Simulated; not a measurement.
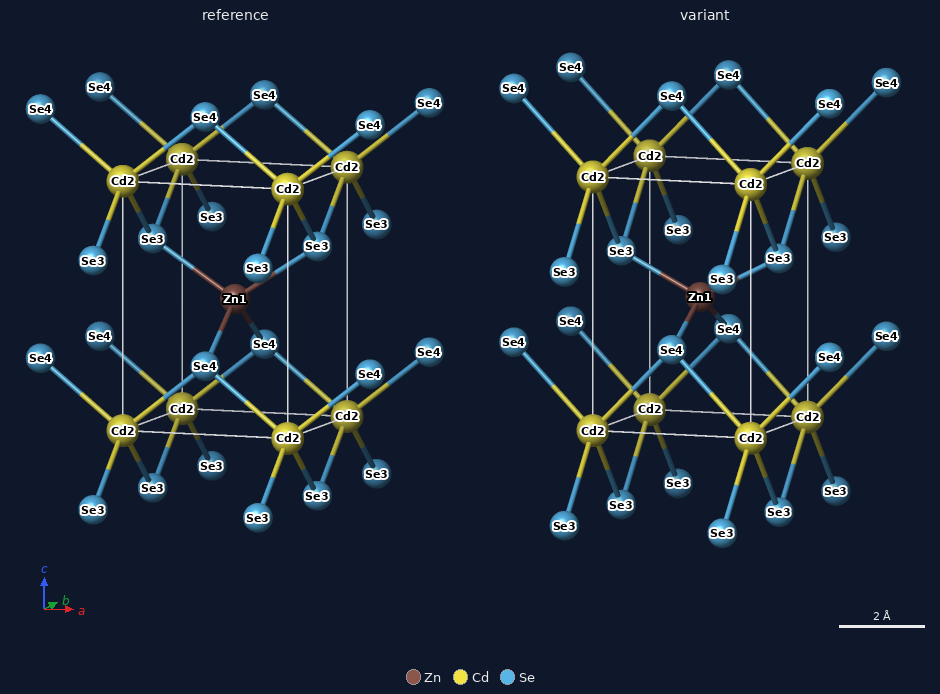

Left: a symmetric starting cell of ZnCdSe₂. Right: the same structure after one change, at the same scale. A ball-and-stick model of the cell of the calculation, seen slightly off an axis.

Level of theory: DFT PBE, scalar-relativistic, plane waves, PAW. (plane-wave cutoff 420 eV; k-point mesh 8 × 8 × 6; occupations gaussian; smearing width 0.05 eV; no spin polarisation)

### What distinguishes the right structure from the left one?

The cell is strained by +1.8 % along c and −4.2 % across it (volume −6.6 %) and the Se atoms are displaced by 0.36 Å relative to the cell: Se3 0.36 Å along −c. No relaxation follows. The starting cell wasn't computed here and needn't be at equilibrium, so pressure and forces aren't due to the change alone.

### How do the computed properties respond?

The pressure is 10.7 GPa (not all of it need come from the change, since the unchanged cell can be under pressure at this level too). The principal stresses (compression positive) are 4.3 GPa along c and 13.9 GPa across it. The largest forces, 4.1 eV/Å, act on Se3 and Se4; on Se3 it points along +c. The forces point straight back along the displacements (cosine −1.00). Some distances before and after: Se–Zn 2.475 → 2.230 Å, Cd–Se 2.641 → 2.835 Å. The space group stays P-4m2 (No. 115).

Time and hardware: the PBE single point behind this (4 atoms in its input) needed 50 s of wall time on one thread (processor not recorded). Command: `dft run input.yaml --threads 1 --pin off --max-ram 1331MiB --backend cpu --events-out ev --progress --plain --runs-dir out`. The program was a development build.
